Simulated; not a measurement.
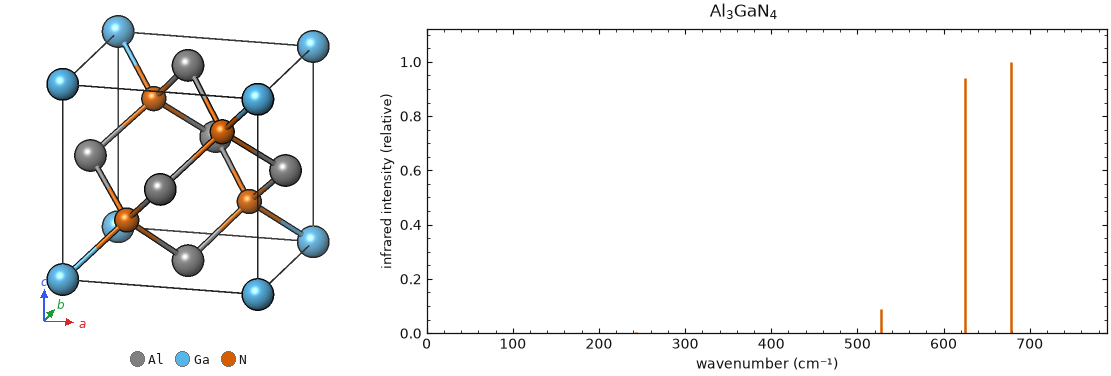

Figure. Infrared spectrum of the zone-centre phonons for Al₃GaN₄, space group P-43m (No. 215). The spectrum is scaled to its strongest line. These are zero-field (TO) frequencies; inactive modes don't show. The conventional cell is drawn beside the plot.

The strongest infrared line is at 678.7 cm⁻¹, followed by 625.3 (94 % of it) and 527.5 (9 % of it).

How it was computed, with an electronic-structure code: infrared-active and silent optical phonons at the zone centre of an insulator with atoms at rest in the given cell, intensity summed over the level, zero macroscopic field, imaginary frequencies are negative; PAW. Level: PBEsol, no spin polarisation.

wave cutoff 420 eV; k mesh 6×6×6; occupations fixed; volume relative to the relaxed cell 0.98.

Structure:
```yaml
crystal:
  lattice:
    - [4.37760, 0.00000, 0.00000]
    - [0.00000, 4.37760, 0.00000]
    - [0.00000, 0.00000, 4.37760]
  atoms:
    - { symbol: Al, position: [0.50000, 0.50000, 0.00000] }
    - { symbol: Al, position: [0.50000, 0.00000, 0.50000] }
    - { symbol: Al, position: [0.00000, 0.50000, 0.50000] }
    - { symbol: Ga, position: [0.00000, 0.00000, 0.00000] }
    - { symbol: N, position: [0.74469, 0.74469, 0.25531] }
    - { symbol: N, position: [0.74469, 0.25531, 0.74469] }
    - { symbol: N, position: [0.25531, 0.74469, 0.74469] }
    - { symbol: N, position: [0.25531, 0.25531, 0.25531] }
```

Run time: the PBEsol phonon run behind this needed 87 s (wall time) on 2 threads of Intel Xeon Platinum 8488C (Sapphire Rapids), with a peak memory of 1.4 GiB. The command was `dft run input.yaml --threads 2 --pin off --max-ram 6144MiB --backend cpu --events-out ev --progress --plain --runs-dir out`. The host was shared, so the time is rough. The program was a development build.
